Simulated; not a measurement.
## Run report: Hf$_{7}$S$_{16}$, single-point calculation (part 2 of 2)

The same run, continued: Hf$_{7}$S$_{16}$ (slab, 23 atoms in the cell); DFT PBEsol, scalar-relativistic, plane waves, PAW, no spin polarisation; cutoff 420 eV, 7×3×1 k-mesh, Gaussian smearing of 0.05 eV. The structure derives from a Materials Project entry. It belongs to a series of runs on one base structure; here: repeats removed: -2.

Geometry of the input (Å; fractional positions):
```
3.5923  0.0000  0.0000
0.0000  8.6065  0.0000
0.0000  0.0000  31.4255
S  0.0000  0.2906  0.2387
S  0.5000  0.9707  0.2826
Hf 0.5000  0.2613  0.2948
S  0.5000  0.5519  0.3071
S  0.0000  0.2320  0.3510
Hf 0.0000  0.5226  0.3632
S  0.0000  0.8132  0.3755
S  0.5000  0.4934  0.4194
Hf 0.5000  0.7840  0.4316
S  0.5000  0.0746  0.4439
S  0.0000  0.7547  0.4878
Hf 0.0000  0.0453  0.5000
S  0.0000  0.3359  0.5122
S  0.5000  0.0160  0.5561
Hf 0.5000  0.3066  0.5684
S  0.5000  0.5972  0.5806
S  0.0000  0.2773  0.6245
Hf 0.0000  0.5679  0.6368
S  0.0000  0.8585  0.6490
S  0.5000  0.5387  0.6929
Hf 0.5000  0.8292  0.7052
S  0.5000  0.1198  0.7174
S  0.0000  0.8000  0.7613
```

Output, continued:
```
  k-point 0: bands = ["-60.7428", "-60.7263", "-60.7259", "-60.5769", "-60.5769", "-60.1218", "-60.1218", "-29.5251", "-29.4513", "-29.4420", "-29.4153", "-29.4067", "-29.3784", "-29.3698", "-29.3465", "-29.3330", "-29.2789", "-29.2757", "-29.2563", "-29.2548", "-29.1982", "-29.1982", "-28.8215", "-28.8215", "-28.7975", "-28.7975", "-28.7468", "-28.7468", "-11.9581", "-11.6701", "-11.3438", "-11.1065", "-10.9644", "-10.9331", "-10.9021", "-10.8638", "-10.8487", "-10.7739", "-10.7059", "-10.6903",
      "-10.6894", "-10.6885", "-10.6882", "-10.6855", "-10.6805", "-10.6796", "-10.6730", "-10.6728", "-10.6705", "-10.6695", "-10.6691", "-10.6684", "-10.6664", "-10.6636", "-10.6618", "-10.6429", "-10.6084", "-10.6042", "-10.5399", "-10.5399", "-10.5236", "-10.5236", "-10.5227", "-10.5227", "-10.5196", "-10.5196", "-10.5130", "-10.5130", "-10.4941", "-10.4859", "-10.3140", "-10.2911", "-10.2428", "-10.2263", "-10.1603", "-10.1364", "-10.1298", "-10.0884", "-10.0882", "-10.0710",
      "-10.0710", "-10.0708", "-10.0704", "-10.0679", "-10.0679", "-10.0650", "-10.0650", "-10.0262", "-10.0011", "-9.6654", "-9.6627", "-9.5336", "-9.5326", "-3.7269", "-3.5463", "-3.3558", "-3.0156", "-2.9103", "-2.5886", "-2.5233", "-2.3161", "-2.2267", "-2.1432", "-2.1333", "-1.7500", "-1.7165", "-1.5886", "-1.4551", "-1.4107", "-1.4060", "-1.3959", "-1.3468", "-1.3147", "-1.2285", "-1.0312", "-0.8976", "-0.8973", "-0.7583", "-0.7166", "-0.4971",
      "-0.4682", "-0.0468", "0.0853", "0.0994", "0.1074", "0.2370", "0.4130", "0.4362", "0.4471", "0.6514", "0.7365", "0.7547", "0.9879", "0.9937", "1.0054", "1.0772", "1.1628", "1.3065", "1.3444", "1.6478", "1.6781", "2.2664", "2.3847", "2.6016", "2.8491", "3.0431", "3.3095", "3.3913", "3.4004", "3.7905", "3.8544", "4.2770", "4.3375", "4.7020", "4.7818", "5.0157", "5.1005", "5.2588", "5.3486", "5.4052",
      "5.5576", "5.5820", "6.1539", "6.1835", "6.5268", "6.5327", "6.7166"]
  k-point 1: bands = ["-60.7428", "-60.7263", "-60.7259", "-60.5769", "-60.5769", "-60.1218", "-60.1218", "-29.5250", "-29.4513", "-29.4421", "-29.4152", "-29.4067", "-29.3784", "-29.3698", "-29.3465", "-29.3330", "-29.2789", "-29.2757", "-29.2563", "-29.2548", "-29.1982", "-29.1982", "-28.8215", "-28.8215", "-28.7975", "-28.7975", "-28.7468", "-28.7468", "-11.8663", "-11.6564", "-11.4204", "-11.1678", "-10.9792", "-10.9280", "-10.8902", "-10.8649", "-10.8162", "-10.7793", "-10.7059", "-10.6900",
      "-10.6894", "-10.6885", "-10.6883", "-10.6855", "-10.6839", "-10.6796", "-10.6733", "-10.6716", "-10.6705", "-10.6703", "-10.6691", "-10.6684", "-10.6664", "-10.6636", "-10.6618", "-10.6593", "-10.6161", "-10.5726", "-10.5399", "-10.5399", "-10.5236", "-10.5236", "-10.5227", "-10.5227", "-10.5196", "-10.5196", "-10.5130", "-10.5130", "-10.4979", "-10.4712", "-10.2972", "-10.2864", "-10.2594", "-10.2227", "-10.2047", "-10.1693", "-10.1209", "-10.0883", "-10.0883", "-10.0710",
      "-10.0710", "-10.0706", "-10.0705", "-10.0679", "-10.0679", "-10.0650", "-10.0650", "-10.0064", "-10.0012", "-9.6752", "-9.6617", "-9.5430", "-9.5416", "-3.7490", "-3.2912", "-3.2507", "-2.8974", "-2.8085", "-2.6037", "-2.4231", "-2.3474", "-2.2161", "-2.0278", "-1.9629", "-1.8357", "-1.6943", "-1.6166", "-1.5866", "-1.4716", "-1.4383", "-1.3365", "-1.3299", "-1.3021", "-1.2304", "-1.1552", "-0.9020", "-0.8886", "-0.7710", "-0.7237", "-0.6533",
      "-0.3851", "-0.1340", "-0.0248", "0.0411", "0.0669", "0.1425", "0.2164", "0.2332", "0.4530", "0.4887", "0.6474", "0.7618", "0.8253", "0.9669", "1.0167", "1.0772", "1.1115", "1.3002", "1.4237", "1.6569", "1.6676", "2.2199", "2.4360", "2.6511", "2.8764", "3.0508", "3.2808", "3.3752", "3.4011", "3.7763", "4.0360", "4.2539", "4.3204", "4.6569", "4.6598", "4.9056", "5.0018", "5.1536", "5.3637", "5.3999",
      "5.5120", "5.5577", "6.2791", "6.3697", "6.6788", "6.7133", "6.7615"]
  k-point 2: bands = ["-60.7420", "-60.7256", "-60.7252", "-60.5762", "-60.5762", "-60.1211", "-60.1211", "-29.5149", "-29.4529", "-29.4364", "-29.4124", "-29.4051", "-29.3968", "-29.3904", "-29.3653", "-29.3574", "-29.2742", "-29.2733", "-29.2536", "-29.2533", "-29.2267", "-29.2262", "-28.8171", "-28.8171", "-28.7950", "-28.7950", "-28.7757", "-28.7757", "-11.7860", "-11.5156", "-11.2160", "-11.0099", "-10.9197", "-10.9144", "-10.8613", "-10.8450", "-10.8203", "-10.7717", "-10.7045", "-10.6897",
      "-10.6894", "-10.6883", "-10.6873", "-10.6823", "-10.6770", "-10.6760", "-10.6725", "-10.6714", "-10.6707", "-10.6684", "-10.6674", "-10.6662", "-10.6605", "-10.6567", "-10.6496", "-10.5989", "-10.5854", "-10.5733", "-10.5387", "-10.5387", "-10.5232", "-10.5232", "-10.5221", "-10.5220", "-10.5177", "-10.5177", "-10.4887", "-10.4868", "-10.4410", "-10.4367", "-10.3225", "-10.2964", "-10.2375", "-10.2166", "-10.1730", "-10.1676", "-10.1450", "-10.0877", "-10.0872", "-10.0795",
      "-10.0746", "-10.0706", "-10.0703", "-10.0695", "-10.0689", "-10.0673", "-10.0672", "-9.9972", "-9.9886", "-9.6677", "-9.6660", "-9.5106", "-9.5099", "-3.5006", "-3.3475", "-3.1462", "-2.9172", "-2.7616", "-2.6038", "-2.5873", "-2.3881", "-2.2844", "-2.2376", "-2.0432", "-1.9185", "-1.7752", "-1.7477", "-1.5348", "-1.4583", "-1.4059", "-1.3339", "-1.3086", "-1.2546", "-1.1649", "-1.0916", "-1.0834", "-0.8894", "-0.8765", "-0.7453", "-0.7368",
      "-0.5767", "-0.5445", "-0.4276", "-0.3440", "-0.3126", "-0.1078", "0.0273", "0.0870", "0.1858", "0.3676", "0.4340", "0.4805", "0.6909", "0.7485", "0.7886", "0.9544", "1.0361", "1.2066", "1.2816", "1.4621", "1.4697", "3.0009", "3.0810", "3.1955", "3.2012", "3.3376", "3.6053", "3.6457", "3.6599", "3.8813", "4.0828", "4.1617", "4.2877", "4.4283", "4.7669", "4.8327", "5.1331", "5.1509", "5.4295", "5.4299",
      "5.5134", "5.5268", "6.1870", "6.2369", "6.3515", "6.3585", "6.4307"]
  k-point 7: bands = ["-60.7387", "-60.7226", "-60.7226", "-60.5732", "-60.5732", "-60.1181", "-60.1181", "-29.5277", "-29.5261", "-29.4974", "-29.4365", "-29.4120", "-29.4082", "-29.3986", "-29.3947", "-29.3940", "-29.3313", "-29.3293", "-29.2634", "-29.2633", "-29.2432", "-29.2432", "-28.8898", "-28.8898", "-28.8018", "-28.8018", "-28.7830", "-28.7830", "-10.9424", "-10.8897", "-10.8588", "-10.8320", "-10.8103", "-10.7944", "-10.7772", "-10.7594", "-10.6990", "-10.6955", "-10.6905", "-10.6887",
      "-10.6835", "-10.6835", "-10.6802", "-10.6801", "-10.6747", "-10.6737", "-10.6714", "-10.6702", "-10.6698", "-10.6661", "-10.6635", "-10.6362", "-10.6302", "-10.6083", "-10.5795", "-10.5679", "-10.5342", "-10.5341", "-10.5314", "-10.5312", "-10.5249", "-10.5246", "-10.5217", "-10.5217", "-10.5153", "-10.5071", "-10.4707", "-10.4085", "-10.3838", "-10.2955", "-10.2491", "-10.1833", "-10.1644", "-10.1294", "-10.1087", "-10.0903", "-10.0832", "-10.0822", "-10.0821", "-10.0819",
      "-10.0807", "-10.0718", "-10.0718", "-10.0684", "-10.0684", "-10.0222", "-10.0160", "-9.9775", "-9.9715", "-9.5139", "-9.5137", "-9.3507", "-9.3506", "-3.6998", "-3.6509", "-3.3641", "-3.3446", "-3.0482", "-2.9053", "-2.7387", "-2.5166", "-2.3867", "-2.3052", "-2.1599", "-2.1424", "-1.8674", "-1.7618", "-1.6172", "-1.5871", "-1.5101", "-1.4401", "-1.3886", "-1.3496", "-1.3023", "-1.1964", "-1.1890", "-1.1198", "-1.0944", "-1.0489", "-1.0031",
      "-0.9055", "-0.7657", "-0.6875", "-0.6692", "-0.6607", "-0.5522", "-0.4011", "-0.3296", "-0.3165", "-0.2750", "-0.1728", "-0.1121", "0.0010", "0.1805", "0.2231", "0.2587", "0.2924", "0.7569", "0.7609", "0.9943", "0.9987", "2.5093", "2.5243", "3.0157", "3.0493", "3.4877", "3.6452", "3.9885", "4.2251", "4.6487", "4.6780", "5.0544", "5.1018", "5.1480", "5.1622", "5.2532", "5.3374", "5.3490", "5.3661", "5.3968",
      "5.8071", "5.8159", "6.5406", "6.7491", "6.8863", "6.9168", "7.1081"]
```

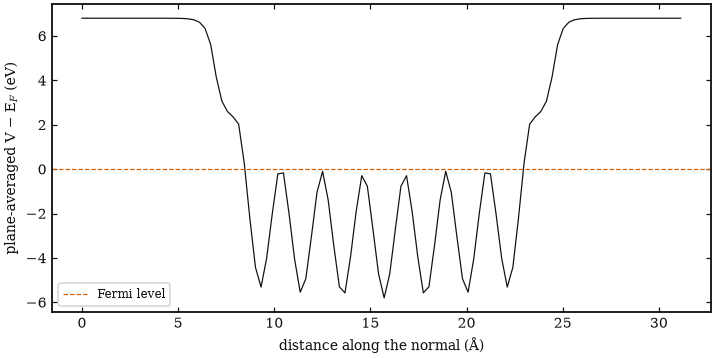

Fig. 1: Plane average of the electrostatic potential energy of an electron across the cell, from the Fermi level. The vacuum level lies 6.80 eV above the Fermi level.

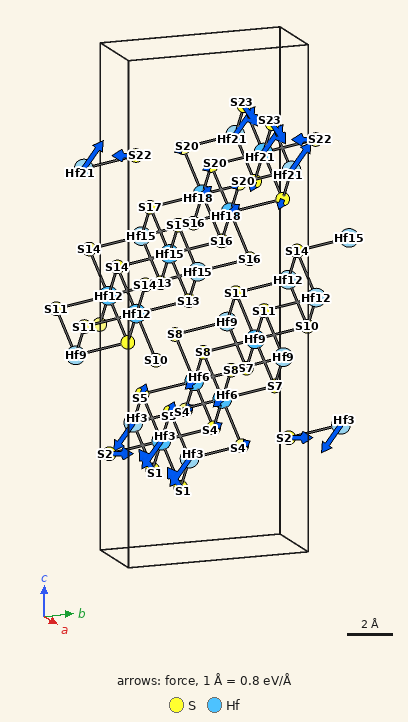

Fig. 2: Forces on the atoms as blue arrows (ball-and-stick view of the cell of the calculation, with the vacuum cut short, seen slightly off an axis; neighbours outside the cell are drawn fainter; atoms are numbered from 1 in the order of the input); the smallest are left out. The largest act on Hf3, Hf21 (1.26 eV/Å); S1, S23 (0.97 eV/Å); S2, S22 (0.95 eV/Å); Hf6, Hf18 (0.46 eV/Å), among others. The geometry is not a stationary point of this energy.

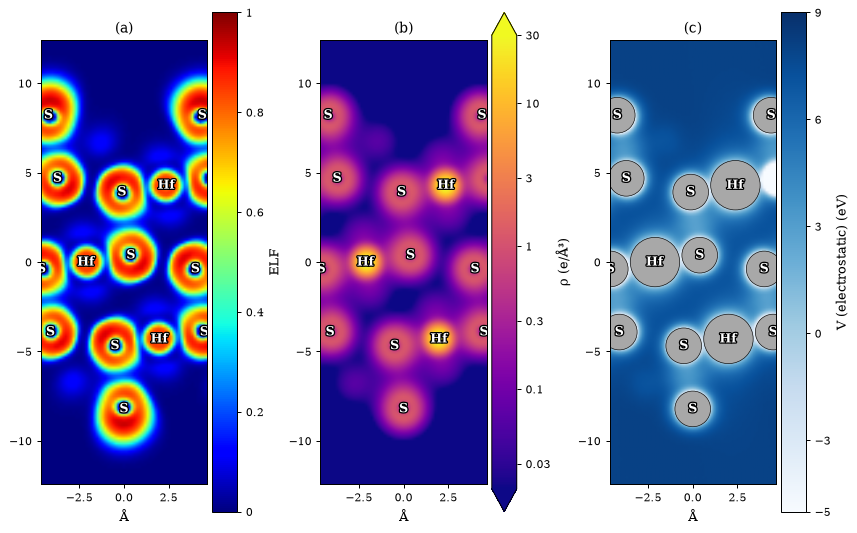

Fig. 3: (a) ELF; (b) valence pseudo-density; (c) electrostatic potential (local pseudopotential plus Hartree) felt by an electron on the (100) plane of the calculation cell, a cut from vacuum to vacuum. Grey discs, where drawn, cover atomic cores. Atoms in the plane: S and Hf. Hf–S (2.53 Å): ρ at the midpoint is about 0.48 e/Å³; the ELF is about 0.40 at the midpoint; no shared pair; the contact is polar. The density dies away to nearly zero in the vacuum. The strong features right at Hf lie inside the PAW spheres (semicore, d or f shells) and say nothing about bonding. In a PAW calculation such maps are meaningful between the atoms, not at the nuclei.

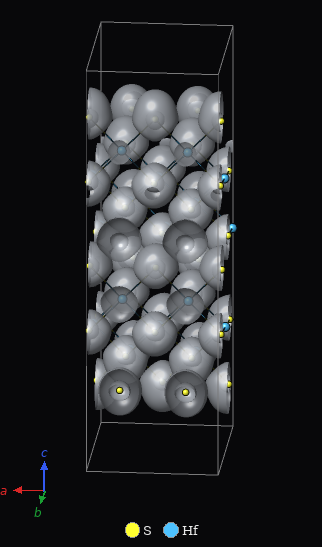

Fig. 4: Isosurface of the ELF at 0.7 (grey), seen at an oblique angle. Only the valence region is drawn (cores and ρ < 0.01 e/Å³ removed). Sticks mark near contacts. Profiles from the grid: Hf–S (2.53 Å): the ELF is about 0.40 at the midpoint (no shared pair; the contact is polar).

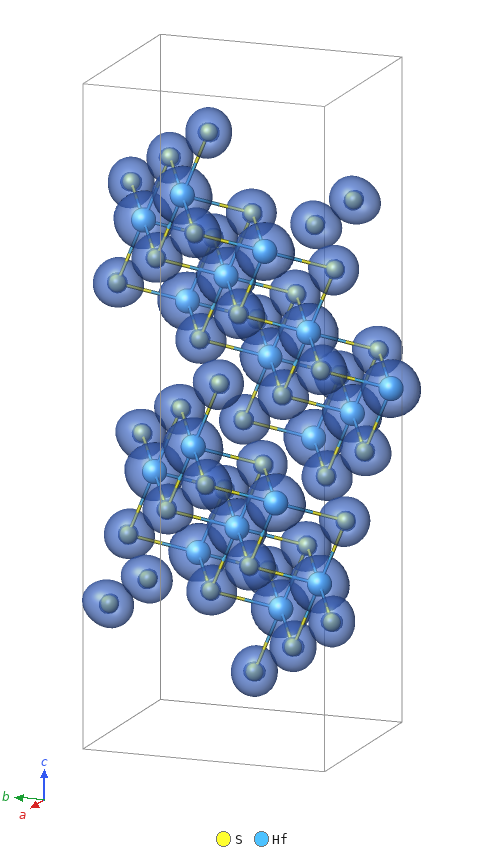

Fig. 5: Isosurface of the valence pseudo-density at 0.8 e/Å³ (blue), seen at an oblique angle. Sticks mark near contacts. At this value the density breaks into separate islands; it holds about 65 % of the electrons treated as valence (semicore included). It is pinched off along the Hf–S (2.53 Å) contacts. On the grid the lowest density along these lines, outside the cores, is 0.47 e/Å³ (Hf–S, 2.53 Å).

Key numbers:

| quantity | value |
| --- | --- |
| outcome | converged |
| electrons treated | 278 |
| free energy | −123372.2925 eV |
| work function, top face | 6.80 eV |
| work function, bottom face | 6.80 eV |
| Fermi energy | 1.218 eV |
| gap on the k-point mesh | none (metallic) |
| work function (upper face) | 6.80 eV |
| largest force (length of the vector) | 1.257 eV/Å |
| hardware | 2 threads of AMD EPYC (Zen 5), 32 GiB of memory available, shared host |
| wall time | 43 s (CPU time 83 s) |
| peak memory | 2.4 GiB |

Warnings of the run: the exchange-correlation potential is rough where the density is thin. Spin–orbit coupling is left out, which matters for Hf.
